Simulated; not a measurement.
## Energy of Ti along a strain of the cell

System: Ti (P6/mmm, 3 atoms in the cell).
Method: DFT r2SCAN, scalar-relativistic, plane waves, PAW, no spin polarisation.

The 5 runs differ only in the geometry, by a strain of the cell at fixed fractional positions. Against run 3, the strain is εxx = η and εyy = η. The structure derives from a Materials Project entry.

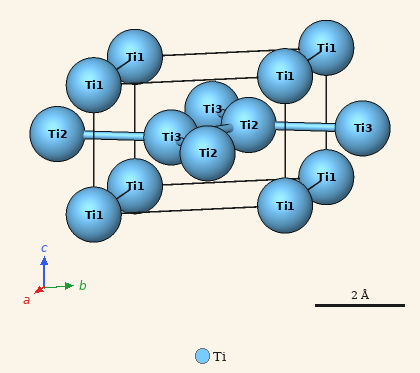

Figure 1. The structure of run 3 (ball-and-stick view of the cell of the calculation, seen slightly off an axis; bonded neighbours outside the cell are drawn too; atoms are numbered from 1 in the order of the input). An atom can appear more than once, as a periodic image.

**Input of run 3**
```yaml
crystal:
  lattice:
    - [4.5680217062, 0.0, 0.0]
    - [-2.2840108531, 3.9560228426, 0.0]
    - [0.0, 0.0, 2.9657910836]
  atoms:
    - { symbol: Ti, position: [0.0, 0.0, 0.0] }
    - { symbol: Ti, position: [0.3333333333, 0.6666666667, 0.5] }
    - { symbol: Ti, position: [0.6666666667, 0.3333333333, 0.5] }
basis:
  ecutwfc: 500
kpoints:
  mp_grid: { grid: [12, 12, 16] }
hamiltonian:
  xc: r2scan
scf:
  occupations: { method: gaussian, width: 0.15 }
output:
  forces: true
  stress: true
  eigenvalues: true
```

Command:
```bash
dft run input.yaml --threads 2 --pin off --max-ram 5120MiB --backend cpu --events-out ev --progress --plain --runs-dir out
```

Run 4 differs from it as follows:
```diff
-    - [4.5680217062, 0.0, 0.0]
-    - [-2.2840108531, 3.9560228426, 0.0]
+    - [4.6822222489, 0.0, 0.0]
+    - [-2.3411111244, 4.0549234137, 0.0]
```

**Results, with one run withheld**

```tsv
run	strain parameter η (%)	free energy per atom, from the lowest run given (meV)	pressure (GPa)
1	−5.0000	51.65	6.58
2	−2.5000	5.44	−0.01
3	0.0000	0.00	−5.41
4	2.5000	?	?
5	5.0000	92.94	−13.31
```

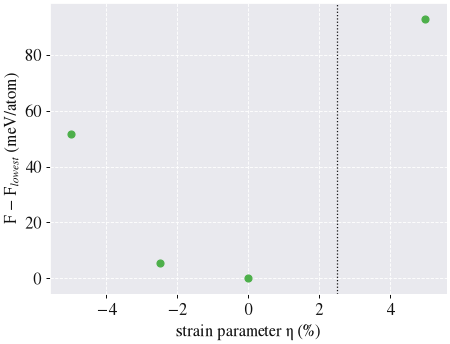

Figure 2. Free energy per atom of the runs given; the dotted line marks run 4.

What should run 4 give?

A quadratic polynomial in the coordinate, fitted to the 4 runs given, misses them by at most 1.34 meV per atom. With x = η + 0.6250, it reads F = −2.4885 + 0.53946 x + 2.9254 x² (meV per atom). At run 4 it gives 27.77 meV per atom, and the run itself gives 30.64. The fit has its minimum at η = −0.7172 %.

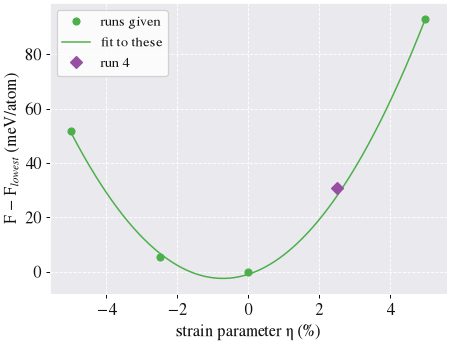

Figure 3. The fit and the withheld run.

**Output, shortened to warnings, some set-up lines, iterations and results (run 4)**
```
Basis set: ecut = 500 eV, 1433 PW (Γ), exchange–correlation on 144×144×96 points (64 copies of the dense FFT grid, shifted against one another)
Symmetry: 24 space group operations
k-points: 171 of 2304
Initial density: superposition of atomic densities (neutral atoms: chi_scale 0, normalization atom), corrected by the library's trained network
[...]
SCF iter   1: F=—  HF=-7512.961775 eV  |F-HF|=—  |Δ(HF+E_count)|=         —  Δρ=1.94e-2  dr2=2.20e-1  dr2_τ=2.25e-2  ethr=1.77e-3  ⟨swp⟩=3.7  Hψ=12238  notcnv=0
SCF iter   2: F=—  HF=-7512.990459 eV  |F-HF|=—  |Δ(HF+E_count)|=   2.87e-2  Δρ=1.09e-2  dr2=1.21e-1  dr2_τ=6.39e-3  ethr=6.11e-4  ⟨swp⟩=2.2  Hψ=8214  notcnv=0
SCF iter   3: F=—  HF=-7513.115691 eV  |F-HF|=—  |Δ(HF+E_count)|=   1.25e-1  Δρ=3.81e-2  dr2=1.77e0  dr2_τ=4.67e-2  ethr=3.36e-4  ⟨swp⟩=3.3  Hψ=7658  notcnv=0  recentre
SCF iter   4: F=—  HF=-7512.982407 eV  |F-HF|=—  |Δ(HF+E_count)|=   1.33e-1  Δρ=2.66e-3  dr2=2.15e-3  dr2_τ=2.97e-4  ethr=3.36e-4  ⟨swp⟩=2.0  Hψ=5719  notcnv=0
SCF iter   5: F=—  HF=-7512.985385 eV  |F-HF|=—  |Δ(HF+E_count)|=   2.98e-3  Δρ=3.44e-3  dr2=1.49e-2  dr2_τ=3.56e-4  ethr=5.96e-6  ⟨swp⟩=2.0  Hψ=7234  notcnv=0
SCF iter   6: F=—  HF=-7512.984428 eV  |F-HF|=—  |Δ(HF+E_count)|=   9.56e-4  Δρ=2.72e-4  dr2=5.68e-5  dr2_τ=2.19e-6  ethr=5.96e-6  ⟨swp⟩=2.0  Hψ=4806  notcnv=0
SCF iter   7: F=—  HF=-7512.984445 eV  |F-HF|=—  |Δ(HF+E_count)|=   1.71e-5  Δρ=1.85e-4  dr2=3.10e-5  dr2_τ=7.64e-7  ethr=1.58e-7  ⟨swp⟩=2.6  Hψ=6098  notcnv=0
SCF iter   8: F=—  HF=-7512.984443 eV  |F-HF|=—  |Δ(HF+E_count)|=   2.28e-6  Δρ=5.74e-5  dr2=3.75e-6  dr2_τ=8.61e-8  ethr=8.61e-8  ⟨swp⟩=1.9  Hψ=4200  notcnv=0
SCF iter   9: F=-7512.984443 eV  HF=-7512.984443 eV  |F-HF|=2.28e-8  |Δ(HF+E_count)|=   2.43e-7  Δρ=5.70e-6  dr2=2.59e-8  dr2_τ=8.71e-10  ethr=2.78e-10  ⟨swp⟩=3.1  Hψ=12861  …
SCF 1 converged in 9 iterations: F = -7512.984443 eV  dr2 = 2.59e-8
SCF converged after 9 iterations
Free energy (F): -7512.984443 eV
Harris-Foulkes:  -7512.984443 eV  (|F-HF|=2.28e-8)
Internal energy: -7512.955457 eV  (E = F + TS)
E sigma→0 (E₀):  -7512.969950 eV
Entropy (-TS):   -0.028986 eV (-9.662 meV/atom)
Fermi energy:    12.131596 eV
--- Per-component energies (eV) ---
  E_band       = -559.516669
  E_kinetic    = 810.886751
  E_local      = -2567.033337  (includes V_loc(G=0)·N_el)
  E_nonlocal   = 21.851971
  E_hartree    = 1040.757627
  E_xc         = -276.441159
  E_vxc        = -394.985385  (∫ρ·V_xc dr)
  E_paw        = -3169.345053  (= ΣΔE_a)
  E_vpaw       = -538.958314  (= ΣTr[D̂ρ^β])
  E_aug_tail   = 0.000285  (compensation charges beyond the density's cutoff)
  E_vtau       = 27.203108  (kinetic-family band-sum trace: ∫τ·v_τ [+ j·A + Jᵃ·Aᵃ] dr)
  E_ewald      = -3372.872170
  E_core_change = -0.760371  (= ΣΔE_core)
  E_smearing   = -0.028986  (= −TS)
  E_closure    = 0.000000  (closes the sum)
  Σ components = -7512.984443   (vs F -7512.984443, Δ=0.00e0)
--- Forces (eV/Å), atoms counted from 1 ---
  atom   1  Ti    -0.00000000     0.00000000     0.00000000
  atom   2  Ti     0.00000000     0.00000000     0.00000000
  atom   3  Ti    -0.00000000     0.00000000     0.00000000
  max |Σ_I F_I| component: 9.25e-17 eV/Å
--- Stress (GPa, compression-positive) ---
       -8.260042      -0.000000       0.000000
        0.000000      -8.260042       0.000000
        0.000000       0.000000     -12.880174
  P = ⅓ Tr σ = -9.8001 GPa (-98.001 kbar)
```

Cost: 5 timed runs behind this (r2SCAN single point; inputs of 3 atoms) took 3.6 to 7.3 s of wall time each (median 5.4 s), on 2 threads of virtual AMD Turin (Zen 5). The hosts were shared, so the times are rough. The program was a development build.
